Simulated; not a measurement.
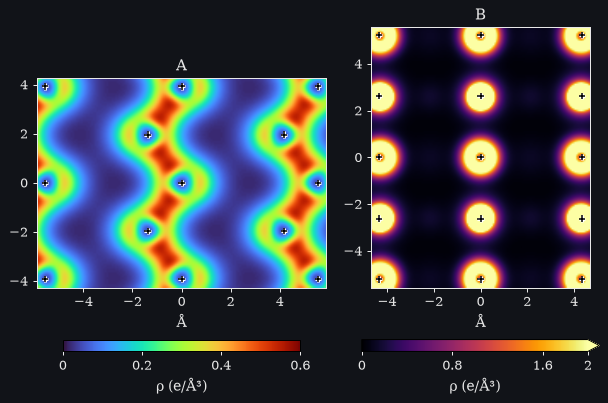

The valence electron density of 2 systems, each on a plane through atoms (crosses mark nuclei in the plane).

The calculation used Kohn-Sham DFT of a periodic cell, PBE, built-in PAW.

System 1: SrO, the (010) plane of the standardised cell. Space group P6₃mc; a cell that goes back to a database of computed crystals (as listed there, or changed since), not necessarily the ambient phase.

```yaml
crystal:
  lattice:
    - [4.33173, 0.00000, 0.00000]
    - [-2.16586, 3.75139, 0.00000]
    - [0.00000, 0.00000, 5.22344]
  atoms:
    - { symbol: Sr, position: [0.66667, 0.33333, 0.25000] }
    - { symbol: Sr, position: [0.33333, 0.66667, 0.75000] }
    - { symbol: O, position: [0.66667, 0.33333, 0.74874] }
    - { symbol: O, position: [0.33333, 0.66667, 0.24874] }
```

System 2: Si, the (110) plane of the conventional cell. Space group Fd-3m; a cell that goes back to a database of computed crystals (as listed there, or changed since), not necessarily the ambient phase; computed pressure about −4 GPa in this cell.

```
Si
1.0
     5.55047    0.00000    0.00000
     0.00000    5.55047    0.00000
     0.00000    0.00000    5.55047
Si
8
Direct
  0.00000 0.00000 0.00000
  0.50000 0.50000 0.00000
  0.50000 0.00000 0.50000
  0.00000 0.50000 0.50000
  0.25000 0.25000 0.25000
  0.75000 0.75000 0.25000
  0.75000 0.25000 0.75000
  0.25000 0.75000 0.75000
```

### Which map belongs to which system?

Panel A is system 2, Si: the plane holds Si. Si–Si (2.40 Å): the density is about 0.53 e/Å³ at the midpoint. Panel B is system 1, SrO: the plane holds Sr and O. Sr–O (2.62 Å): ρ is about 0.22 e/Å³ halfway.

Of two timed runs behind this (PBE single point; inputs of 2 to 4 atoms), the shorter took 0.67 s of wall time and the longer 3.3 s, on 2 threads of Arm Neoverse V1. Launch command: `dft run input.yaml --threads 2 --pin off --max-ram 5120MiB --backend cpu --events-out ev --progress --plain --runs-dir out`. The hosts were shared, and the program was a development build.
